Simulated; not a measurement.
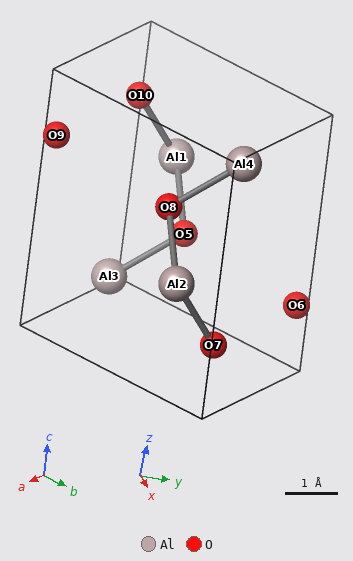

Solid Al2O3 (C2/c): the cell is strained in shear in the yz plane, with the atoms kept at their fractional coordinates. x, y and z are the Cartesian axes of the input. The picture shows the reference cell. Style: ball-and-stick. Shown: the cell of the calculation, slightly off an axis.

Theory: DFT r2SCAN, scalar-relativistic, plane waves, PAW. Set-up: plane-wave cutoff 500 eV; k-point mesh 6 × 6 × 6; occupations gaussian; smearing width 0.05 eV; no spin polarisation. Energies (free energies at the smearing named) are counted from the relaxed crystal.

```
Al O
1.0
     4.37057   -2.85256    0.02610
     4.37057    2.85256    0.02610
    -2.13008    0.00000    4.62357
Al O
4 6
Direct
  0.07432 0.25601 0.57968
  0.92568 0.74399 0.42032
  0.25601 0.07432 0.07968
  0.74399 0.92568 0.92032
  0.17657 0.39530 0.34926
  0.04134 0.95866 0.25000
  0.60470 0.82343 0.15074
  0.82343 0.60470 0.65074
  0.95866 0.04134 0.75000
  0.39530 0.17657 0.84926
```

Q: What energies does the calculation give (the strain: −0.0200, −0.0150, −0.0100, −0.0050, 0.0000, 0.0050, 0.0100, 0.0125, 0.0150, 0.0175, 0.0200)?

A:
| engineering shear strain | E − E(ref) (meV/atom) |
| --- | --- |
| −0.0200 | 2.10 |
| −0.0150 | 1.18 |
| −0.0100 | 0.52 |
| −0.0050 | 0.13 |
| 0.0000 | 0.00 |
| 0.0050 | 0.13 |
| 0.0100 | 0.52 |
| 0.0125 | 0.82 |
| 0.0150 | 1.18 |
| 0.0175 | 1.61 |
| 0.0200 | 2.10 |

Points that are alike by symmetry were computed once.

Of the computed points the lowest is at the strain 0.00, 0.00 meV/atom. At the ends of the scan the energy is 2.10 meV/atom (−0.02) and 2.10 meV/atom (0.02). The curvature at zero strain, (1/V) d²E/dε², is about 150 GPa; it is C₄₄ with clamped ions. The distortion takes the space group from C2/c to P-1. At the strain −0.02 the cell of the drawing goes α 110.2° → 110.8°, β 110.2° → 109.6°.

Cost: 7 of the runs behind this (r2SCAN single point; inputs of 10 atoms) needed 20 to 27 s of wall time each (median 24 s), on 2 threads of Intel Xeon Platinum 8488C (Sapphire Rapids). Launch command: `dft run input.yaml --threads 2 --pin off --max-ram 5120MiB --backend cpu --events-out ev --progress --plain --runs-dir out`. The hosts were shared, so the times are rough. The program was a development build.
